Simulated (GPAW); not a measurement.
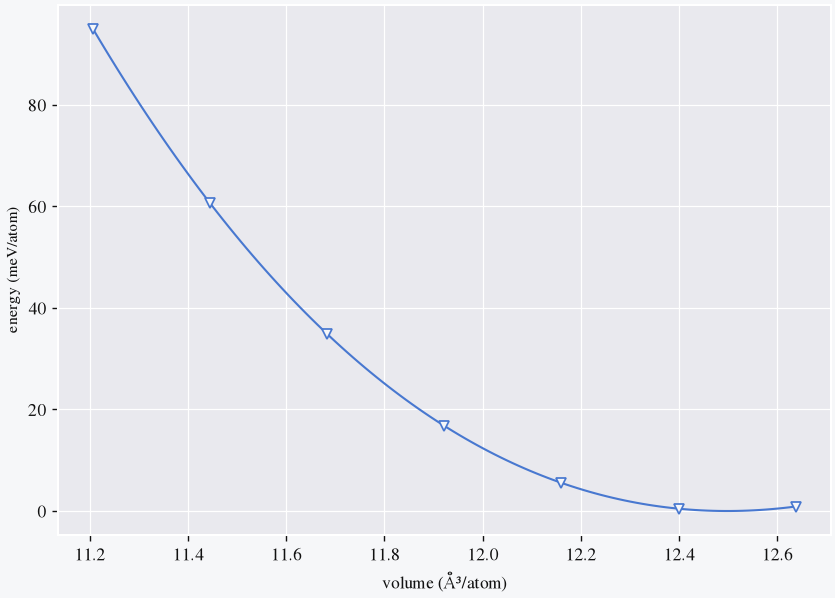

The figure shows the energy against volume.

How it was computed, with GPAW 26.7.0: PAW DFT in plane waves, on a grid or in atomic orbitals, no spin polarisation; energies at scaled volumes of the given cell, shape and fractions fixed, counted from the fit's minimum, third-order Birch-Murnaghan fit. Level: PBE.

**For which of these solids was it computed?**
A. HPbNO₄, P1 (No. 1)
B. SnO₂, P4_2/mnm (No. 136)
C. GaSb, I-4m2 (No. 119)

B, SnO₂: energy from 0.47 meV/atom to 94.88 meV/atom, V0 12.5 Å³/atom, B0 185 GPa. The others give: GaSb, energy from 0.00 meV/atom to 15.65 meV/atom, V0 24.1 Å³/atom, B0 53 GPa; HPbNO₄, energy from 0.08 meV/atom to 15.04 meV/atom, V0 14 Å³/atom, B0 94 GPa.

For GaSb, limits of the calculation: the atomic fractions, and in a volume scan the shape, are frozen while scaling, which makes layered, chain and framework solids too stiff.

For HPbNO₄, limits of the calculation: spin-orbit coupling left out, heavy elements; the atomic fractions, and in a volume scan the shape, are frozen while scaling, which makes layered, chain and framework solids too stiff.

For SnO₂, limits of the calculation: the atomic fractions, and in a volume scan the shape, are frozen while scaling, which makes layered, chain and framework solids too stiff.

Cost: 3 timed runs behind this (PBE equation of state; inputs of 2 to 7 atoms) took 5.9 to 21 min of wall time each, on 1 to 8 threads or MPI ranks of Arm Neoverse V1 or Intel Xeon Platinum 8488C (Sapphire Rapids). The hosts were shared with other jobs.
